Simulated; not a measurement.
**Geometry relaxation of NaCl (part 3 of 3)**

The same run, continued: NaCl (slab, 16 atoms in the cell); DFT PBE+D3(BJ), scalar-relativistic, plane waves, PAW, no spin polarisation; cutoff 420 eV, 2×2×1 k-mesh, Gaussian smearing of 0.05 eV. The structure derives from an entry of the Crystallography Open Database. The input holds or restrains some coordinates. It belongs to a series of runs on one base structure; here: clean slab, lower planes held.

Geometry of the input (Å; fractional positions):
```
7.8849  0.0000  0.0000
-3.9425  6.8286  0.0000
0.0000  0.0000  20.8285
Cl 0.1667  0.3333  0.3841
Cl 0.1667  0.8333  0.3841
Cl 0.6667  0.3333  0.3841
Cl 0.6667  0.8333  0.3841
Na 0.3333  0.1667  0.4614
Na 0.3333  0.6667  0.4614
Na 0.8333  0.1667  0.4614
Na 0.8333  0.6667  0.4614
Cl 0.5000  0.5000  0.5386
Cl 0.5000  0.0000  0.5386
Cl 0.0000  0.5000  0.5386
Cl 0.0000  0.0000  0.5386
Na 0.6667  0.3333  0.6159
Na 0.6667  0.8333  0.6159
Na 0.1667  0.3333  0.6159
Na 0.1667  0.8333  0.6159
```

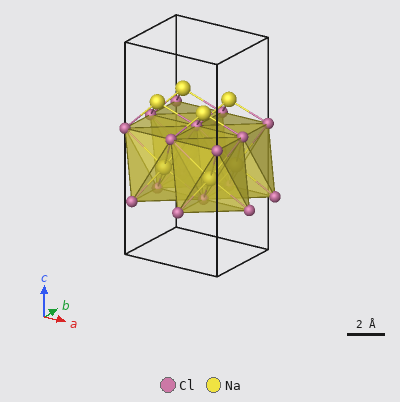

**Figure 1.** The geometry at step 3 of the log (polyhedral view of the cell of the calculation, with the vacuum cut short, seen slightly off an axis; polyhedra are completed across the faces of the cell).

```
SCF converged after 9 iterations
Free energy (F): -20549.693383 eV
Harris-Foulkes:  -20549.693383 eV  (|F-HF|=3.09e-8)
Internal energy: -20549.665601 eV  (E = F + TS)
E sigma→0 (E₀):  -20549.679492 eV
Entropy (-TS):   -0.027783 eV (-1.736 meV/atom)
Fermi energy:    -2.351408 eV
Dipole field:    D = 0.299523 V/Å  (p = 1.856327 e·Å, saw-weighted, corrected)
Work function:   Φ+ = 2.1706 eV   Φ− = 8.4095 eV
Levels:          The Fermi level and band energies are counted from a zero that moves with the ramp; work functions are not
Vacuum region:   at the solve's end the planar-averaged density reaches 1.42e-5 e/Å³ inside the ramp window [0.9320, 0.0680] (bound 1e-5 e/Å³), and -5.81e-6 e/Å³ on another of its planes
--- Per-component energies (eV) ---
  E_band       = -2659.256237
  E_kinetic    = 2255.808541
  E_local      = -56347.287827  (includes V_loc(G=0)·N_el)
  E_nonlocal   = 1149.386475
  E_hartree    = 25981.614318
  E_xc         = -1169.804380
  E_vxc        = -1377.762342  (∫ρ·V_xc dr)
  E_paw        = -7379.124329  (= ΣΔE_a)
  E_vpaw       = -292.775739  (= ΣTr[D̂ρ^β])
  E_aug_tail   = 0.000480  (compensation charges beyond the density's cutoff)
  E_efield     = 0.278007  (sawtooth field / dipole correction)
  E_vefield    = -9.850123  (∫n·V_field dr)
  E_ewald      = 14961.673999
  E_disp       = -2.210884  (pairwise vdW)
  E_smearing   = -0.027783  (= −TS)
  E_closure    = 0.000000  (closes the sum)
  Σ components = -20549.693383   (vs F -20549.693383, Δ=0.00e0)
--- Forces (eV/Å), atoms counted from 1 ---
  atom   1  Cl     0.00000000    -0.00000000     1.12130553
  atom   2  Cl     0.00000000    -0.00000000     1.12130553
  atom   3  Cl     0.00000000    -0.00000000     1.12130553
  atom   4  Cl     0.00000000    -0.00000000     1.12130553
  atom   5  Na    -0.00000000     0.00000000    -1.12288365
  atom   6  Na    -0.00000000     0.00000000    -1.12288365
  atom   7  Na    -0.00000000     0.00000000    -1.12288365
  atom   8  Na    -0.00000000     0.00000000    -1.12288365
  atom   9  Cl    -0.00000000     0.00000000    -0.01083923
  atom  10  Cl    -0.00000000     0.00000000    -0.01083923
  atom  11  Cl    -0.00000000     0.00000000    -0.01083923
  atom  12  Cl    -0.00000000     0.00000000    -0.01083923
  atom  13  Na    -0.00000000     0.00000000     0.01240058
  atom  14  Na    -0.00000000     0.00000000     0.01240058
  atom  15  Na     0.00000000     0.00000000     0.01240058
  atom  16  Na     0.00000000     0.00000000     0.01240058
  max |Σ_I F_I| component: 6.71e-5 eV/Å
--- Band table (eV) ---
  k-point 0: bands = ["-55.9041", "-55.9034", "-55.9034", "-55.9034", "-53.1835", "-53.1829", "-53.1829", "-53.1829", "-27.8507", "-27.8455", "-27.8455", "-27.8455", "-27.8412", "-27.8412", "-27.8412", "-27.8191", "-27.8191", "-27.8191", "-27.8139", "-27.8139", "-25.1061", "-25.1061", "-25.1061", "-25.1002", "-25.0956", "-25.0956", "-25.0956", "-25.0916", "-25.0916", "-25.0916", "-25.0876", "-25.0876", "-18.9814", "-18.7615", "-18.7615", "-18.7615", "-14.8672", "-14.6729", "-14.6729", "-14.6729", "-8.0484", "-8.0484", "-8.0484", "-7.6042", "-7.1424", "-7.1424", "-7.1424", "-6.8853", "-6.8853", "-6.8853", "-6.6008", "-6.6008", "-3.7214", "-3.7214", "-3.7214", "-3.5247", "-3.0381", "-3.0381", "-3.0381", "-3.0034", "-2.6176", "-2.6176", "-2.6176", "-2.3267", "-2.3267", "-0.6428", "-0.4233", "-0.4233", "-0.4233", "-0.0413", "-0.0413", "-0.0413", "0.4976", "1.8398", "1.8398", "1.8398", "1.9266", "2.3550", "2.3550", "2.3550"]
  k-point 1: bands = ["-55.9037", "-55.9037", "-55.9034", "-55.9034", "-53.1832", "-53.1832", "-53.1829", "-53.1829", "-27.8483", "-27.8483", "-27.8452", "-27.8452", "-27.8372", "-27.8372", "-27.8274", "-27.8274", "-27.8235", "-27.8235", "-27.8165", "-27.8165", "-25.1025", "-25.1025", "-25.0982", "-25.0982", "-25.0965", "-25.0965", "-25.0958", "-25.0958", "-25.0949", "-25.0949", "-25.0896", "-25.0896", "-18.8735", "-18.8735", "-18.7622", "-18.7622", "-14.7719", "-14.7719", "-14.6733", "-14.6733", "-7.7965", "-7.7965", "-7.4321", "-7.4321", "-7.3604", "-7.3604", "-7.2217", "-7.2217", "-7.1460", "-7.1460", "-6.7478", "-6.7478", "-3.4844", "-3.4844", "-3.2913", "-3.2913", "-3.0543", "-3.0543", "-3.0309", "-3.0309", "-2.9373", "-2.9373", "-2.4768", "-2.4768", "-2.3031", "-2.3031", "-0.8954", "-0.8954", "0.2392", "0.2392", "1.4551", "1.4551", "1.4552", "1.4552", "1.9109", "1.9109", "2.0288", "2.0288", "2.2609", "2.2609"]
--- Relaxed structure (5 steps of the walk, 5 accepted, 0 SCFs on fresh bases) ---
  F+E_penalty+E_count = -20549.69338336 eV   max|allowed force component| = 1.240e-2 eV/Å
  atoms:
    - { symbol: Cl, position: [0.16666666666666669, 0.33333333333333337, 0.38408876770000006] }
    - { symbol: Cl, position: [0.16666666666666669, 0.8333333333333335, 0.38408876770000006] }
    - { symbol: Cl, position: [0.6666666666666667, 0.33333333333333337, 0.38408876770000006] }
    - { symbol: Cl, position: [0.6666666666666667, 0.8333333333333335, 0.38408876770000006] }
    - { symbol: Na, position: [0.3333333333333335, 0.16666666666666666, 0.4613629226000001] }
    - { symbol: Na, position: [0.3333333333333335, 0.6666666666666667, 0.4613629226000001] }
    - { symbol: Na, position: [0.8333333333333334, 0.16666666666666666, 0.4613629226000001] }
    - { symbol: Na, position: [0.8333333333333334, 0.6666666666666667, 0.4613629226000001] }
    - { symbol: Cl, position: [0.5, 0.5, 0.5671744599368795] }
    - { symbol: Cl, position: [0.5, -4.0476881105586976e-17, 0.5671744599368795] }
    - { symbol: Cl, position: [2.7755575615628914e-17, 0.5, 0.5671744599368795] }
    - { symbol: Cl, position: [3.728126825425574e-17, -4.0476881105586976e-17, 0.5671744599368795] }
    - { symbol: Na, position: [0.6666666666666667, 0.33333333333333337, 0.6228772618707678] }
    - { symbol: Na, position: [0.6666666666666667, 0.8333333333333335, 0.6228772618707678] }
    - { symbol: Na, position: [0.16666666666666669, 0.33333333333333337, 0.6228772618707678] }
    - { symbol: Na, position: [0.16666666666666669, 0.8333333333333335, 0.6228772618707678] }
```

## Trajectory as extended XYZ (Å, eV, eV/Å), 5 frames, from step=1 to step=5
```
16
Lattice="7.8849 0.0000 0.0000 -3.9425 6.8286 0.0000 0.0000 0.0000 20.8285" Properties=species:S:1:pos:R:3:forces:R:3 step=1 energy=-20548.66984
Cl    0.0000    2.2762    8.0000    0.0000   0.0000   0.6638
Cl   -1.9712    5.6905    8.0000    0.0000   0.0000   0.6638
Cl    3.9425    2.2762    8.0000    0.0000   0.0000   0.6638
Cl    1.9712    5.6905    8.0000    0.0000   0.0000   0.6638
Na    1.9712    1.1381    9.6095    0.0000   0.0000  -1.1358
Na    0.0000    4.5524    9.6095    0.0000   0.0000  -1.1358
Na    5.9137    1.1381    9.6095    0.0000   0.0000  -1.1358
Na    3.9425    4.5524    9.6095    0.0000   0.0000  -1.1358
Cl    1.9712    3.4143   11.2190    0.0000   0.0000   1.0827
Cl    3.9425    0.0000   11.2190    0.0000   0.0000   1.0827
Cl   -1.9712    3.4143   11.2190    0.0000   0.0000   1.0827
Cl    0.0000    0.0000   11.2190    0.0000   0.0000   1.0827
Na    3.9425    2.2762   12.8285    0.0000   0.0000  -0.6103
Na    1.9712    5.6905   12.8285    0.0000   0.0000  -0.6103
Na    0.0000    2.2762   12.8285    0.0000   0.0000  -0.6103
Na   -1.9712    5.6905   12.8285    0.0000   0.0000  -0.6103
16
Lattice="7.8849 0.0000 0.0000 -3.9425 6.8286 0.0000 0.0000 0.0000 20.8285" Properties=species:S:1:pos:R:3:forces:R:3 step=2 energy=-20549.35009
Cl    0.0000    2.2762    8.0000    0.0000   0.0000   0.8655
Cl   -1.9712    5.6905    8.0000    0.0000   0.0000   0.8655
Cl    3.9425    2.2762    8.0000    0.0000   0.0000   0.8655
Cl    1.9712    5.6905    8.0000    0.0000   0.0000   0.8655
Na    1.9712    1.1381    9.6095    0.0000   0.0000  -1.1369
Na    0.0000    4.5524    9.6095    0.0000   0.0000  -1.1369
Na    5.9137    1.1381    9.6095    0.0000   0.0000  -1.1369
Na    3.9425    4.5524    9.6095    0.0000   0.0000  -1.1369
Cl    1.9712    3.4143   11.4139    0.0000   0.0000   0.6011
Cl    3.9425    0.0000   11.4139    0.0000   0.0000   0.6011
Cl   -1.9712    3.4143   11.4139    0.0000   0.0000   0.6011
Cl    0.0000    0.0000   11.4139    0.0000   0.0000   0.6011
Na    3.9425    2.2762   12.8163    0.0000   0.0000  -0.3293
Na    1.9712    5.6905   12.8163    0.0000   0.0000  -0.3293
Na    0.0000    2.2762   12.8163    0.0000   0.0000  -0.3293
Na   -1.9712    5.6905   12.8163    0.0000   0.0000  -0.3293
16
Lattice="7.8849 0.0000 0.0000 -3.9425 6.8286 0.0000 0.0000 0.0000 20.8285" Properties=species:S:1:pos:R:3:forces:R:3 step=3 energy=-20549.63868
Cl    0.0000    2.2762    8.0000    0.0000   0.0000   1.0755
Cl   -1.9712    5.6905    8.0000    0.0000   0.0000   1.0755
Cl    3.9425    2.2762    8.0000    0.0000   0.0000   1.0755
Cl    1.9712    5.6905    8.0000    0.0000   0.0000   1.0755
Na    1.9712    1.1381    9.6095    0.0000   0.0000  -1.2207
Na    0.0000    4.5524    9.6095    0.0000   0.0000  -1.2207
Na    5.9137    1.1381    9.6095    0.0000   0.0000  -1.2207
Na    3.9425    4.5524    9.6095    0.0000   0.0000  -1.2207
Cl    1.9712    3.4143   11.6087    0.0000   0.0000   0.0895
Cl    3.9425    0.0000   11.6087    0.0000   0.0000   0.0895
Cl   -1.9712    3.4143   11.6087    0.0000   0.0000   0.0895
Cl    0.0000    0.0000   11.6087    0.0000   0.0000   0.0895
Na    3.9425    2.2762   12.7777    0.0000   0.0000   0.0554
Na    1.9712    5.6905   12.7777    0.0000   0.0000   0.0554
Na    0.0000    2.2762   12.7777    0.0000   0.0000   0.0554
Na   -1.9712    5.6905   12.7777    0.0000   0.0000   0.0554
16
Lattice="7.8849 0.0000 0.0000 -3.9425 6.8286 0.0000 0.0000 0.0000 20.8285" Properties=species:S:1:pos:R:3:forces:R:3 step=4 energy=-20549.69232
Cl    0.0000    2.2762    8.0000    0.0000   0.0000   1.1016
Cl   -1.9712    5.6905    8.0000    0.0000   0.0000   1.1016
Cl    3.9425    2.2762    8.0000    0.0000   0.0000   1.1016
Cl    1.9712    5.6905    8.0000    0.0000   0.0000   1.1016
Na    1.9712    1.1381    9.6095    0.0000   0.0000  -1.1101
Na    0.0000    4.5524    9.6095    0.0000   0.0000  -1.1101
Na    5.9137    1.1381    9.6095    0.0000   0.0000  -1.1101
Na    3.9425    4.5524    9.6095    0.0000   0.0000  -1.1101
Cl    1.9712    3.4143   11.7902    0.0000   0.0000   0.0341
Cl    3.9425    0.0000   11.7902    0.0000   0.0000   0.0341
Cl   -1.9712    3.4143   11.7902    0.0000   0.0000   0.0341
Cl    0.0000    0.0000   11.7902    0.0000   0.0000   0.0341
Na    3.9425    2.2762   12.9731    0.0000   0.0000  -0.0257
Na    1.9712    5.6905   12.9731    0.0000   0.0000  -0.0257
Na    0.0000    2.2762   12.9731    0.0000   0.0000  -0.0257
Na   -1.9712    5.6905   12.9731    0.0000   0.0000  -0.0257
16
Lattice="7.8849 0.0000 0.0000 -3.9425 6.8286 0.0000 0.0000 0.0000 20.8285" Properties=species:S:1:pos:R:3:forces:R:3 step=5 energy=-20549.69338
Cl    0.0000    2.2762    8.0000    0.0000   0.0000   1.1213
Cl   -1.9712    5.6905    8.0000    0.0000   0.0000   1.1213
Cl    3.9425    2.2762    8.0000    0.0000   0.0000   1.1213
Cl    1.9712    5.6905    8.0000    0.0000   0.0000   1.1213
Na    1.9712    1.1381    9.6095    0.0000   0.0000  -1.1229
Na    0.0000    4.5524    9.6095    0.0000   0.0000  -1.1229
Na    5.9137    1.1381    9.6095    0.0000   0.0000  -1.1229
Na    3.9425    4.5524    9.6095    0.0000   0.0000  -1.1229
Cl    1.9712    3.4143   11.8134    0.0000   0.0000  -0.0108
Cl    3.9425    0.0000   11.8134    0.0000   0.0000  -0.0108
Cl   -1.9712    3.4143   11.8134    0.0000   0.0000  -0.0108
Cl    0.0000    0.0000   11.8134    0.0000   0.0000  -0.0108
Na    3.9425    2.2762   12.9736    0.0000   0.0000   0.0124
Na    1.9712    5.6905   12.9736    0.0000   0.0000   0.0124
Na    0.0000    2.2762   12.9736    0.0000   0.0000   0.0124
Na   -1.9712    5.6905   12.9736    0.0000   0.0000   0.0124
```

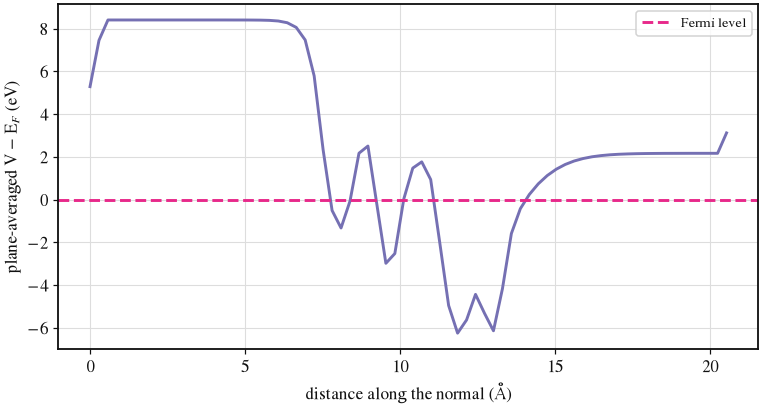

**Figure 2.** Plane average of the electrostatic potential energy of an electron across the cell, from the Fermi level. The vacuum level lies 2.17 eV above the Fermi level on the upper side and 8.41 eV on the lower.

Timing: a run of the PBE+D3(BJ) relaxation behind this (16 atoms in its input) took 6.6 s (wall time) on 4 threads of AMD EPYC 9R45 (Zen 5), with a peak memory of 1.4 GiB. Command: `dft run input.yaml --threads 4 --pin off --max-ram 12288MiB --backend cpu --events-out ev --progress --plain --runs-dir out`. The host was shared with other jobs. The program was a development build.
